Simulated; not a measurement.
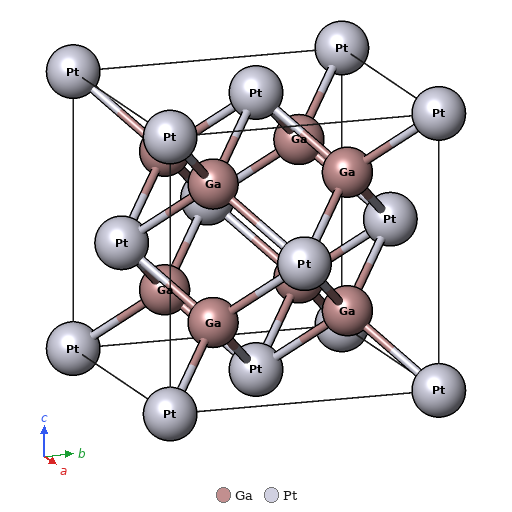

System: Ga₂Pt, space group Fm-3m (No. 225). The picture shows the conventional cell.

Input of the run:
```
crystal:
  lattice:
    - [0.0, 2.9811708214, 2.9811708214]
    - [2.9811708214, 0.0, 2.9811708214]
    - [2.9811708214, 2.9811708214, 0.0]
  atoms:
    - { symbol: Ga, position: [0.25, 0.25, 0.25] }
    - { symbol: Ga, position: [0.75, 0.75, 0.75] }
    - { symbol: Pt, position: [0.0, 0.0, 0.0] }
basis:
  ecutwfc: 420
kpoints:
  mp_grid: { grid: [12, 12, 12] }
hamiltonian:
  xc: pbesol
scf:
  occupations: { method: fermi_dirac, width: 0.15 }
output:
  eigenvalues: true
phonons:
  method: dfpt
  eigenvectors: true
```

Launched with:
```bash
dft run input.yaml --threads 1 --pin off --max-ram 3072MiB --backend cpu --events-out ev --progress --plain --runs-dir out
```

Calculation: harmonic phonon frequencies at the zone centre with atoms at rest in the given cell, without the long-range term of polar modes, the three translations left out, imaginary frequencies are negative; plane waves with PAW datasets, Γ-centred k mesh. Level: PBEsol, no spin polarisation.

```
                            setting            value
                        wave cutoff           420 eV
                             k mesh         12×12×12
                        occupations      Fermi–Dirac
                     smearing width          0.15 eV
volume relative to the relaxed cell             1.02
                      phonon method  linear response
```

Predict the zone-centre optical phonon frequencies (the three acoustic modes are left out).

No frequency is imaginary, so the structure is stable to these displacements (zone-boundary modes weren't tested here). The highest mode lies at 162.9 cm⁻¹. The optical modes lie at 157.0 (×3), 162.9 (×3) cm⁻¹.

```json
{"frequency (cm⁻¹)": "157.0"}
{"frequency (cm⁻¹)": "157.0"}
{"frequency (cm⁻¹)": "157.0"}
{"frequency (cm⁻¹)": "162.9"}
{"frequency (cm⁻¹)": "162.9"}
{"frequency (cm⁻¹)": "162.9"}
```

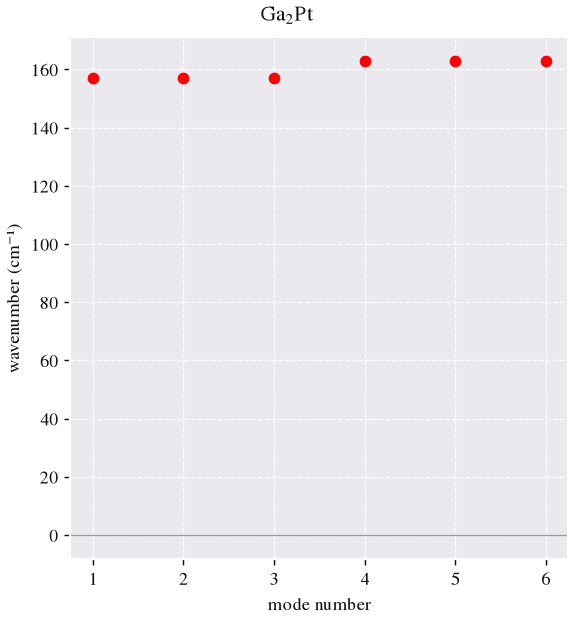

Note: metal sensitive to the k mesh.

Timing: the PBEsol phonon run behind this took 62 s of wall time on one thread of Arm Neoverse V2, with a peak memory of 0.95 GiB. The host was shared, so the time is rough. The program was a development build.
